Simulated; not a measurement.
# LaN: how the settings move a single-point run

Question: which choices in the input matter for LaN?

Program: an electronic-structure code. Level of theory: reference: DFT, PBE, plane waves, PAW. These are calculated values, not measurements.

5 further runs of the same task are left out: 3 for a known fault of the program, 2 that didn't finish.

## 1. The starting structure

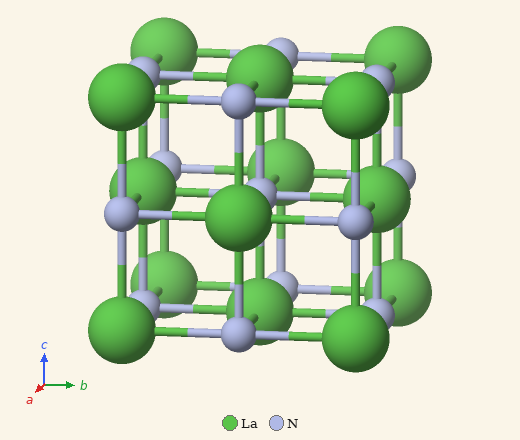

The starting structure, seen slightly off an axis (lanthanum green, nitrogen light blue). Atoms on the faces are drawn again on the opposite ones. The cell drawn here is the conventional one.

Structure file:

```cif
data_structure
_symmetry_space_group_name_H-M 'Fm-3m'
_symmetry_Int_Tables_number 225
_cell_length_a 5.3055
_cell_length_b 5.3055
_cell_length_c 5.3055
_cell_angle_alpha 90.000
_cell_angle_beta 90.000
_cell_angle_gamma 90.000
_cell_volume 149.34
loop_
_atom_site_label
_atom_site_type_symbol
_atom_site_symmetry_multiplicity
_atom_site_Wyckoff_symbol
_atom_site_fract_x
_atom_site_fract_y
_atom_site_fract_z
_atom_site_occupancy
La1 La 4 a 0.00000 0.00000 0.00000 1
N1 N 4 b 0.50000 0.00000 0.00000 1
```

## 2. Reference

input.yaml

```yaml
crystal:
  lattice:
    - [0.0, 2.6527537466, 2.6527537466]
    - [2.6527537466, 0.0, 2.6527537466]
    - [2.6527537466, 2.6527537466, 0.0]
  atoms:
    - { symbol: La, position: [0.0, 0.0, 0.0] }
    - { symbol: "N", position: [0.5, 0.5, 0.5] }
kpoints:
  mp_grid: { grid: [6, 6, 6] }
hamiltonian:
  xc: pbe
scf:
  occupations: { method: fermi_dirac, width: 0.02 }
  n_extra_bands: 4
output:
  forces: true
  stress: true
  eigenvalues: true
```

The run is started by

```
$ dft run input.yaml --threads 4 --pin off --max-ram 3686MiB --backend cpu --events-out ev --progress --plain --runs-dir out
```

Standard output, shortened:

```text
Warning: RAYON_NUM_THREADS=4 ignored (pool sized by the plan → 4); use --threads N
scf.n_extra_bands = 4 over 8 filled bands (N_el = 16.0): the run solves 12 bands
[...]
Pseudopotentials: kind: paw
Pseudopotential: La, paw, valence charge 11, recommended cutoff 420 eV (normal), La.paw
Pseudopotential: N, paw, valence charge 5, recommended cutoff 420 eV (normal), N.paw
Functional definition: PBE
[...]
Crystal: 2 atoms, lattice volume = 37.335 Å³
Basis set: ecut = 420 eV, 725 PW (Γ), exchange–correlation on 54×54×54 points (8 copies of the dense FFT grid, shifted against one another)
Bands: 12, of which v1, the nominal top of the filled ones, is band 8 counted from 1 (7 counted from 0)
Symmetry: 48 space group operations
Space group: Fm-3m (ITA 225), of the structure as read, at distance tolerance 3.3e-5 Å
k-points: 16 of 216
[...]
SCF iter   1: F=—  HF=-6636.645468 eV  |F-HF|=—  |Δ(HF+E_count)|=         —  Δρ=1.05e-3  dr2=4.24e-4  ethr=1.77e-3  ⟨swp⟩=4.1  Hψ=902  notcnv=0
[...]
SCF iter   6: F=-6636.645441 eV  HF=-6636.645441 eV  |F-HF|=3.19e-10  |Δ(HF+E_count)|=   1.20e-7  Δρ=3.00e-6  dr2=2.21e-9  ethr=6.25e-10  ⟨swp⟩=5.0  Hψ=908  notcnv=0
[...]
SCF converged after 6 iterations
Free energy (F): -6636.645441 eV
[...]
E sigma→0 (E₀):  -6636.645132 eV
Entropy (-TS):   -0.000617 eV (-0.309 meV/atom)
Fermi energy:    11.626725 eV
[...]
--- Forces (eV/Å), atoms counted from 1 ---
  atom   1  La    -0.00000000     0.00000000    -0.00000000
  atom   2  N      0.00000000    -0.00000000    -0.00000000
[...]
--- Stress (GPa, compression-positive) ---
        0.078556      -0.000000       0.000000
       -0.000000       0.078556      -0.000000
       -0.000000      -0.000000       0.078556
  P = ⅓ Tr σ = 0.0786 GPa (0.786 kbar)
--- Band table (eV; the first three rows and the last of 16) ---
  k-point 0: bands = ["-19.6021", "-2.6468", "-2.6468", "-2.6468", "-0.2601", "11.1894", "11.1894", "11.1894", "14.4146", "14.4146", "14.4146", "14.6129"]
[...]
```

Wall time 1.7 s (4 threads of an x86-64 CPU, shared host); peak memory 0.33 GiB.

## 3. Changing settings: dispersion d4

input.yaml, as its differences from that of step 2:

```diff
@@ -12,2 +12,3 @@
   xc: pbe
+  dispersion: d4
 scf:
```

The run is started by

```
$ dft run input.yaml --threads 4 --pin off --max-ram 3686MiB --backend cpu --events-out ev --progress --plain --runs-dir out
```

Standard output, shortened:

```text
Warning: RAYON_NUM_THREADS=4 ignored (pool sized by the plan → 4); use --threads N
scf.n_extra_bands = 4 over 8 filled bands (N_el = 16.0): the run solves 12 bands
[...]
Pseudopotentials: kind: paw
Pseudopotential: La, paw, valence charge 11, recommended cutoff 420 eV (normal), La.paw
Pseudopotential: N, paw, valence charge 5, recommended cutoff 420 eV (normal), N.paw
Functional definition: PBE
[...]
Crystal: 2 atoms, lattice volume = 37.335 Å³
Basis set: ecut = 420 eV, 725 PW (Γ), exchange–correlation on 54×54×54 points (8 copies of the dense FFT grid, shifted against one another)
Bands: 12, of which v1, the nominal top of the filled ones, is band 8 counted from 1 (7 counted from 0)
Symmetry: 48 space group operations
Space group: Fm-3m (ITA 225), of the structure as read, at distance tolerance 3.3e-5 Å
k-points: 16 of 216
[...]
SCF iter   1: F=—  HF=-6637.281644 eV  |F-HF|=—  |Δ(HF+E_count)|=         —  Δρ=1.05e-3  dr2=4.24e-4  ethr=1.77e-3  ⟨swp⟩=4.1  Hψ=902  notcnv=0
[...]
SCF iter   6: F=-6637.281617 eV  HF=-6637.281617 eV  |F-HF|=3.19e-10  |Δ(HF+E_count)|=   1.20e-7  Δρ=3.00e-6  dr2=2.21e-9  ethr=6.25e-10  ⟨swp⟩=5.0  Hψ=908  notcnv=0
[...]
SCF converged after 6 iterations
Free energy (F): -6637.281617 eV
[...]
E sigma→0 (E₀):  -6637.281308 eV
Entropy (-TS):   -0.000617 eV (-0.309 meV/atom)
Fermi energy:    11.626725 eV
[...]
--- Forces (eV/Å), atoms counted from 1 ---
  atom   1  La    -0.00000000    -0.00000000     0.00000000
  atom   2  N      0.00000000    -0.00000000     0.00000000
[...]
--- Stress (GPa, compression-positive) ---
       -3.013450      -0.000000       0.000000
       -0.000000      -3.013450      -0.000000
       -0.000000      -0.000000      -3.013450
  P = ⅓ Tr σ = -3.0135 GPa (-30.135 kbar)
--- Band table (eV; the first three rows and the last of 16) ---
  k-point 0: bands = ["-19.6021", "-2.6468", "-2.6468", "-2.6468", "-0.2601", "11.1894", "11.1894", "11.1894", "14.4146", "14.4146", "14.4146", "14.6129"]
[...]
```

It took 1.9 s on 4 threads of an x86-64 CPU, shared host; peak memory 0.33 GiB.

The energy moves by -318.1 meV/atom, nearly all of it the dispersion term itself (-318.1 meV/atom); that offset belongs to the model and is no gain or loss of stability; the pressure goes from 0.1 to -3.0 GPa.

## 4. Changing settings: ecutwfc 750

input.yaml, as its differences from that of step 2:

```diff
@@ -19 +19,3 @@
   eigenvalues: true
+basis:
+  ecutwfc: 750
```

The run is started by

```
$ dft run input.yaml --threads 4 --pin off --max-ram 3686MiB --backend cpu --events-out ev --progress --plain --runs-dir out
```

Standard output, shortened:

```text
Warning: RAYON_NUM_THREADS=4 ignored (pool sized by the plan → 4); use --threads N
scf.n_extra_bands = 4 over 8 filled bands (N_el = 16.0): the run solves 12 bands
[...]
Pseudopotentials: kind: paw
Pseudopotential: La, paw, valence charge 11, recommended cutoff 420 eV (normal), La.paw
Pseudopotential: N, paw, valence charge 5, recommended cutoff 420 eV (normal), N.paw
Functional definition: PBE
[...]
Crystal: 2 atoms, lattice volume = 37.335 Å³
Basis set: ecut = 750 eV, 1807 PW (Γ), exchange–correlation on 72×72×72 points (8 copies of the dense FFT grid, shifted against one another)
Bands: 12, of which v1, the nominal top of the filled ones, is band 8 counted from 1 (7 counted from 0)
Symmetry: 48 space group operations
Space group: Fm-3m (ITA 225), of the structure as read, at distance tolerance 3.3e-5 Å
k-points: 16 of 216
[...]
SCF iter   1: F=—  HF=-6636.650683 eV  |F-HF|=—  |Δ(HF+E_count)|=         —  Δρ=1.23e-3  dr2=5.17e-4  ethr=1.77e-3  ⟨swp⟩=4.1  Hψ=918  notcnv=0
[...]
SCF iter   6: F=-6636.650635 eV  HF=-6636.650635 eV  |F-HF|=9.91e-11  |Δ(HF+E_count)|=   1.16e-7  Δρ=1.89e-6  dr2=1.01e-9  ethr=6.10e-10  ⟨swp⟩=2.7  Hψ=725  notcnv=0
[...]
SCF converged after 6 iterations
Free energy (F): -6636.650635 eV
[...]
E sigma→0 (E₀):  -6636.650327 eV
Entropy (-TS):   -0.000617 eV (-0.309 meV/atom)
Fermi energy:    11.626791 eV
[...]
--- Forces (eV/Å), atoms counted from 1 ---
  atom   1  La    -0.00000000     0.00000000    -0.00000000
  atom   2  N      0.00000000    -0.00000000     0.00000000
[...]
--- Stress (GPa, compression-positive) ---
        0.089778       0.000000      -0.000000
        0.000000       0.089778      -0.000000
        0.000000      -0.000000       0.089778
  P = ⅓ Tr σ = 0.0898 GPa (0.898 kbar)
--- Band table (eV; the first three rows and the last of 16) ---
  k-point 0: bands = ["-19.6020", "-2.6467", "-2.6467", "-2.6467", "-0.2592", "11.1893", "11.1893", "11.1893", "14.4145", "14.4145", "14.4145", "14.6126"]
[...]
```

Run time: 2.3 s. Hardware: 4 threads of an x86-64 CPU, shared host; peak memory 0.38 GiB.

Changing the cutoff moves the energy by -2.6 meV/atom. More plane waves (750 against 420 eV) lower the energy, so the reference carries about that much basis error.

## 5. Changing settings: xc_grid 3

input.yaml, as its differences from that of step 2:

```diff
@@ -19 +19,3 @@
   eigenvalues: true
+basis:
+  xc_grid: 3
```

The run is started by

```
$ dft run input.yaml --threads 4 --pin off --max-ram 3686MiB --backend cpu --events-out ev --progress --plain --runs-dir out
```

Standard output, shortened:

```text
Warning: RAYON_NUM_THREADS=4 ignored (pool sized by the plan → 4); use --threads N
scf.n_extra_bands = 4 over 8 filled bands (N_el = 16.0): the run solves 12 bands
[...]
Pseudopotentials: kind: paw
Pseudopotential: La, paw, valence charge 11, recommended cutoff 420 eV (normal), La.paw
Pseudopotential: N, paw, valence charge 5, recommended cutoff 420 eV (normal), N.paw
Functional definition: PBE
[...]
Crystal: 2 atoms, lattice volume = 37.335 Å³
Basis set: ecut = 420 eV, 725 PW (Γ), exchange–correlation on 81×81×81 points (27 copies of the dense FFT grid, shifted against one another)
Bands: 12, of which v1, the nominal top of the filled ones, is band 8 counted from 1 (7 counted from 0)
Symmetry: 48 space group operations
Space group: Fm-3m (ITA 225), of the structure as read, at distance tolerance 3.3e-5 Å
k-points: 16 of 216
[...]
SCF iter   1: F=—  HF=-6636.645468 eV  |F-HF|=—  |Δ(HF+E_count)|=         —  Δρ=1.05e-3  dr2=4.23e-4  ethr=1.77e-3  ⟨swp⟩=4.1  Hψ=902  notcnv=0
[...]
SCF iter   6: F=-6636.645451 eV  HF=-6636.645451 eV  |F-HF|=3.34e-10  |Δ(HF+E_count)|=   1.19e-7  Δρ=3.01e-6  dr2=2.21e-9  ethr=6.25e-10  ⟨swp⟩=5.0  Hψ=908  notcnv=0
[...]
SCF converged after 6 iterations
Free energy (F): -6636.645451 eV
[...]
E sigma→0 (E₀):  -6636.645142 eV
Entropy (-TS):   -0.000617 eV (-0.309 meV/atom)
Fermi energy:    11.626726 eV
[...]
--- Forces (eV/Å), atoms counted from 1 ---
  atom   1  La    -0.00000000     0.00000000    -0.00000000
  atom   2  N      0.00000000    -0.00000000     0.00000000
[...]
--- Stress (GPa, compression-positive) ---
        0.078576       0.000000      -0.000000
        0.000000       0.078576       0.000000
        0.000000      -0.000000       0.078576
  P = ⅓ Tr σ = 0.0786 GPa (0.786 kbar)
--- Band table (eV; the first three rows and the last of 16) ---
  k-point 0: bands = ["-19.6021", "-2.6468", "-2.6468", "-2.6468", "-0.2601", "11.1894", "11.1894", "11.1894", "14.4146", "14.4146", "14.4146", "14.6129"]
[...]
```

Run time: 1.6 s. Hardware: 4 threads of an x86-64 CPU, shared host; peak memory 0.34 GiB.

Changing the numerical grids leaves the energy as it was (0.0 meV/atom).

## 6. Variant: occupations.method methfessel_paxton, occupations.width 0.5

input.yaml, as its differences from that of step 2:

```diff
@@ -13,3 +13,3 @@
 scf:
-  occupations: { method: fermi_dirac, width: 0.02 }
+  occupations: { method: methfessel_paxton, width: 0.5 }
   n_extra_bands: 4
```

The run is started by

```
$ dft run input.yaml --threads 4 --pin off --max-ram 3686MiB --backend cpu --events-out ev --progress --plain --runs-dir out
```

Standard output, shortened:

```text
Warning: RAYON_NUM_THREADS=4 ignored (pool sized by the plan → 4); use --threads N
scf.n_extra_bands = 4 over 8 filled bands (N_el = 16.0): the run solves 12 bands
[...]
Pseudopotentials: kind: paw
Pseudopotential: La, paw, valence charge 11, recommended cutoff 420 eV (normal), La.paw
Pseudopotential: N, paw, valence charge 5, recommended cutoff 420 eV (normal), N.paw
Functional definition: PBE
[...]
Crystal: 2 atoms, lattice volume = 37.335 Å³
Basis set: ecut = 420 eV, 725 PW (Γ), exchange–correlation on 54×54×54 points (8 copies of the dense FFT grid, shifted against one another)
Bands: 12, of which v1, the nominal top of the filled ones, is band 8 counted from 1 (7 counted from 0)
Symmetry: 48 space group operations
Space group: Fm-3m (ITA 225), of the structure as read, at distance tolerance 3.3e-5 Å
k-points: 16 of 216
[...]
Free energy (F): -6636.632022 eV
[...]
E sigma→0 (E₀):  -6636.642045 eV
Entropy (-TS):   0.040091 eV (20.046 meV/atom)
Fermi energy:    11.602027 eV
Step filling:    the computed levels leave a gap of 0.0491 eV = 0.1 smearing widths at the electron count; against every level under it full and every level over it empty, smearing changes F+E_penalty+E_count by +13.142 meV and its σ→0 estimate by +3.119 meV
[...]
--- Forces (eV/Å), atoms counted from 1 ---
  atom   1  La    -0.00000000     0.00000000    -0.00000000
  atom   2  N      0.00000000    -0.00000000    -0.00000000
[...]
--- Stress (GPa, compression-positive) ---
       -0.016337       0.000000       0.000000
       -0.000000      -0.016337      -0.000000
        0.000000      -0.000000      -0.016337
  P = ⅓ Tr σ = -0.0163 GPa (-0.163 kbar)
--- Band table (eV; the first three rows and the last of 16) ---
  k-point 0: bands = ["-19.6040", "-2.6484", "-2.6484", "-2.6484", "-0.2552", "11.1932", "11.1932", "11.1932", "14.4144", "14.4144", "14.4144", "14.6107"]
[...]
```

Run time: 1.8 s. Hardware: 4 threads of an x86-64 CPU, shared host; peak memory 0.32 GiB.

Changing the smearing moves the energy by +1.5 meV/atom (σ→0 values).

## 7. Changed: mixing.ndim 1

input.yaml, as its differences from that of step 2:

```diff
@@ -15,2 +15,4 @@
   n_extra_bands: 4
+  mixing: { ndim: 1 }
+  max_iter: 85
 output:
```

The run is started by

```
$ dft run input.yaml --threads 4 --pin off --max-ram 3686MiB --backend cpu --events-out ev --progress --plain --runs-dir out
```

Standard output, shortened:

```text
Warning: RAYON_NUM_THREADS=4 ignored (pool sized by the plan → 4); use --threads N
scf.n_extra_bands = 4 over 8 filled bands (N_el = 16.0): the run solves 12 bands
[...]
Pseudopotentials: kind: paw
Pseudopotential: La, paw, valence charge 11, recommended cutoff 420 eV (normal), La.paw
Pseudopotential: N, paw, valence charge 5, recommended cutoff 420 eV (normal), N.paw
Functional definition: PBE
[...]
Crystal: 2 atoms, lattice volume = 37.335 Å³
Basis set: ecut = 420 eV, 725 PW (Γ), exchange–correlation on 54×54×54 points (8 copies of the dense FFT grid, shifted against one another)
Bands: 12, of which v1, the nominal top of the filled ones, is band 8 counted from 1 (7 counted from 0)
Symmetry: 48 space group operations
Space group: Fm-3m (ITA 225), of the structure as read, at distance tolerance 3.3e-5 Å
k-points: 16 of 216
[...]
SCF iter   1: F=—  HF=-6636.645468 eV  |F-HF|=—  |Δ(HF+E_count)|=         —  Δρ=1.05e-3  dr2=4.24e-4  ethr=1.77e-3  ⟨swp⟩=4.1  Hψ=902  notcnv=0
[...]
SCF iter  14: F=-6636.645441 eV  HF=-6636.645441 eV  |F-HF|=1.19e-9  |Δ(HF+E_count)|=   1.74e-9  Δρ=2.39e-6  dr2=2.00e-9  ethr=3.79e-11  ⟨swp⟩=2.0  Hψ=560  notcnv=0
[...]
SCF converged after 14 iterations
Free energy (F): -6636.645441 eV
[...]
E sigma→0 (E₀):  -6636.645132 eV
Entropy (-TS):   -0.000617 eV (-0.309 meV/atom)
Fermi energy:    11.626711 eV
[...]
--- Forces (eV/Å), atoms counted from 1 ---
  atom   1  La    -0.00000000     0.00000000     0.00000000
  atom   2  N      0.00000000    -0.00000000     0.00000000
[...]
--- Stress (GPa, compression-positive) ---
        0.078668       0.000000      -0.000000
        0.000000       0.078668       0.000000
       -0.000000       0.000000       0.078668
  P = ⅓ Tr σ = 0.0787 GPa (0.787 kbar)
--- Band table (eV; the first three rows and the last of 16) ---
  k-point 0: bands = ["-19.6022", "-2.6469", "-2.6469", "-2.6469", "-0.2601", "11.1894", "11.1894", "11.1894", "14.4146", "14.4146", "14.4146", "14.6129"]
[...]
```

Run time: 2.1 s. Hardware: 4 threads of an x86-64 CPU, shared host; peak memory 0.32 GiB.

Same state: the changed mixing leaves the energy within 0.5 meV/atom. Cost: 14 SCF cycles against 6.

## 8. Variant: symmetry.detect false

input.yaml, as its differences from that of step 2:

```diff
@@ -8,2 +8,3 @@
     - { symbol: "N", position: [0.5, 0.5, 0.5] }
+  symmetry: { detect: false }
 kpoints:
```

The run is started by

```
$ dft run input.yaml --threads 4 --pin off --max-ram 3686MiB --backend cpu --events-out ev --progress --plain --runs-dir out
```

Standard output, shortened:

```text
Warning: RAYON_NUM_THREADS=4 ignored (pool sized by the plan → 4); use --threads N
scf.n_extra_bands = 4 over 8 filled bands (N_el = 16.0): the run solves 12 bands
[...]
Pseudopotentials: kind: paw
Pseudopotential: La, paw, valence charge 11, recommended cutoff 420 eV (normal), La.paw
Pseudopotential: N, paw, valence charge 5, recommended cutoff 420 eV (normal), N.paw
Functional definition: PBE
[...]
Crystal: 2 atoms, lattice volume = 37.335 Å³
Basis set: ecut = 420 eV, 725 PW (Γ), exchange–correlation on 54×54×54 points (8 copies of the dense FFT grid, shifted against one another)
Bands: 12, of which v1, the nominal top of the filled ones, is band 8 counted from 1 (7 counted from 0)
Symmetry: 1 space group operations
k-points: 112 of 216 (time reversal used)
[...]
SCF iter   1: F=—  HF=-6636.645518 eV  |F-HF|=—  |Δ(HF+E_count)|=         —  Δρ=1.06e-3  dr2=4.29e-4  ethr=1.77e-3  ⟨swp⟩=4.0  Hψ=6347  notcnv=0
[...]
SCF iter   6: F=-6636.645441 eV  HF=-6636.645441 eV  |F-HF|=1.36e-11  |Δ(HF+E_count)|=   1.59e-7  Δρ=3.24e-6  dr2=2.63e-9  ethr=6.25e-10  ⟨swp⟩=5.1  Hψ=6323  notcnv=0
[...]
SCF converged after 6 iterations
Free energy (F): -6636.645441 eV
[...]
E sigma→0 (E₀):  -6636.645132 eV
Entropy (-TS):   -0.000618 eV (-0.309 meV/atom)
Fermi energy:    11.626722 eV
[...]
--- Forces (eV/Å), atoms counted from 1 ---
  atom   1  La     0.00000126    -0.00000363     0.00000194
  atom   2  N     -0.00000108     0.00000281    -0.00000162
[...]
--- Stress (GPa, compression-positive) ---
        0.078538       0.000003       0.000004
        0.000003       0.078557       0.000013
        0.000005       0.000012       0.078544
  P = ⅓ Tr σ = 0.0785 GPa (0.785 kbar)
--- Band table (eV; the first three rows and the last of 112) ---
  k-point 0: bands = ["-19.6021", "-2.6468", "-2.6468", "-2.6468", "-0.2601", "11.1894", "11.1894", "11.1894", "14.4146", "14.4146", "14.4146", "14.6129"]
[...]
```

Run time: 3.5 s. Hardware: 4 threads of an x86-64 CPU, shared host; peak memory 0.41 GiB.

Energy and cycle count are those of the reference, so the change (use of symmetry) left the result and the number of cycles as they were. Cost: 3.5 s against 1.7 s.

## 9. All runs together

| run | ending | energy change | pressure (GPa) | gap (eV) | force (eV/Å) | cycles | time |
| --- | --- | --- | --- | --- | --- | --- | --- |
| reference | converged | 0 | 0.1 | 0.05 | 0.00 | 6 | 1.7 s |
| 1: dispersion d4 | converged | -318.1 meV/atom (offset of the dispersion model) | -3.0 | 0.05 | 0.00 | 6 | 1.9 s |
| 2: ecutwfc 750 | converged | -2.6 meV/atom | 0.1 | 0.05 | 0.00 | 6 | 2.3 s |
| 3: xc_grid 3 | converged | 0.0 meV/atom | 0.1 | 0.05 | 0.00 | 6 | 1.6 s |
| 4: occupations.method methfessel_paxton, occupations.width 0.5 | converged | +1.5 meV/atom (σ→0) | 0.0 | 0.05 | 0.00 | 6 | 1.8 s |
| 5: mixing.ndim 1 | converged | 0.0 meV/atom | 0.1 | 0.05 | 0.00 | 14 | 2.1 s |
| 6: symmetry.detect false | converged | 0.0 meV/atom | 0.1 | 0.05 | 0.00 | 6 | 3.5 s |

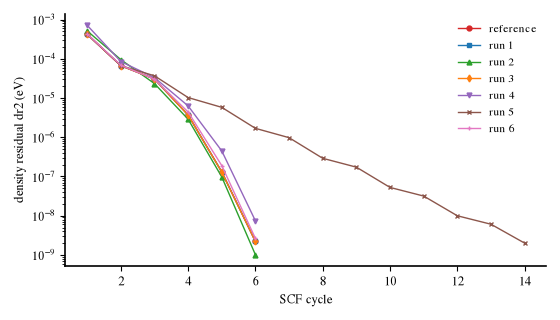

Residual by cycle in the longest SCF loop of each run; runs are numbered as in the table.

Of the variants the dearest is «symmetry.detect false» (3.5 s), the cheapest «xc_grid 3» (1.6 s), on a shared host.
